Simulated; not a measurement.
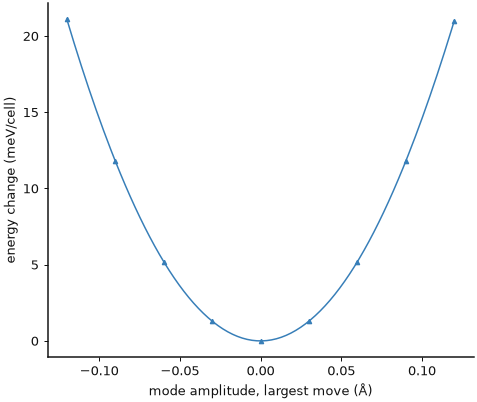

The figure shows the energy change against mode amplitude.

Computed with an electronic-structure code: a normal mode of the cell frozen into a crystal at growing amplitude, by plane-wave density functional theory with PAW datasets, free energies less that of the undisturbed cell, pressure positive in compression; scalar-relativistic. Level: r2SCAN, no spin polarisation.

Question: For which of these solids was it computed?
A. W, Fm-3m (No. 225), 16.2 Å³/atom
B. InGaP₂, R3m (No. 160), 23.6 Å³/atom
C. SiC, P6_3mc (No. 186), 10.3 Å³/atom

Answer: B, InGaP₂: energy change from 0.0 meV/cell to 21.1 meV/cell. The others give: SiC, energy change from 0.0 meV/cell to 149.4 meV/cell; W, energy change from 0.0 meV/cell to 2075.3 meV/cell.

For InGaP₂, limits of the calculation: reference crystal is not relaxed.

Timing: 28 of the runs behind this (r2SCAN single point; inputs of 2 to 4 atoms) took 9.6 s to 2.7 min of wall time each (median 16 s), on 1 to 2 threads of various AMD EPYC, Arm Neoverse and Intel Xeon processors. The hosts were shared, and the program was a development build.
